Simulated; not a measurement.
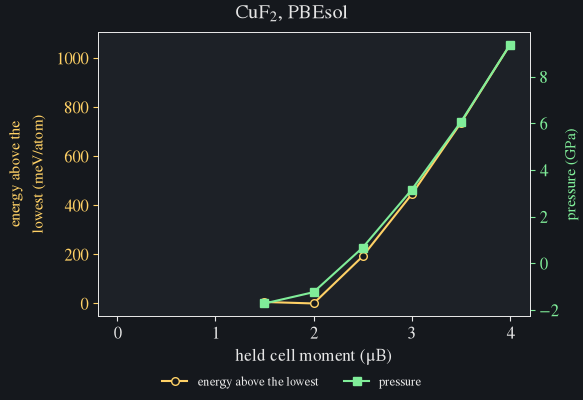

The figure shows the energy above the lowest and pressure against held cell moment for CuF₂, space group P2_1/c (No. 14).

Cell as given: a = 3.309 Å, b = 4.569 Å, c = 5.362 Å, α = 90.00°, β = 121.11°, γ = 90.00°; 6 atoms.

Method: fixed-spin-moment curve at fixed atoms: the total collinear moment of the cell is held, energies count from the lowest point of the curve, pressure is positive in compression; plane-wave DFT of a periodic cell. Level: PBEsol, collinear spin.

```tsv
setting	value
cell charge	0 e
exact exchange fraction	0
potentials	PAW default
wave cutoff	420 eV
k mesh	12x8x8
k shift	none
occupation rule	Gaussian
occupation width	0.1 eV
```

The points at held cell moment 0.0 μB, 0.5 μB and 1.0 μB are left out of the plot. What values does the calculation give there?

```csv
held cell moment (μB),energy above the lowest (meV/atom),pressure (GPa)
0.0,23,-2.2
0.5,21,-2.1
1.0,15,-2.0
```

Caveats: one run started without moments.

Run times: 9 timed runs behind this (PBEsol single point; inputs of 6 atoms) needed 41 to 99 s of wall time each (median 77 s), on one thread of Arm Neoverse V2. The hosts were shared, and the program was a development build.
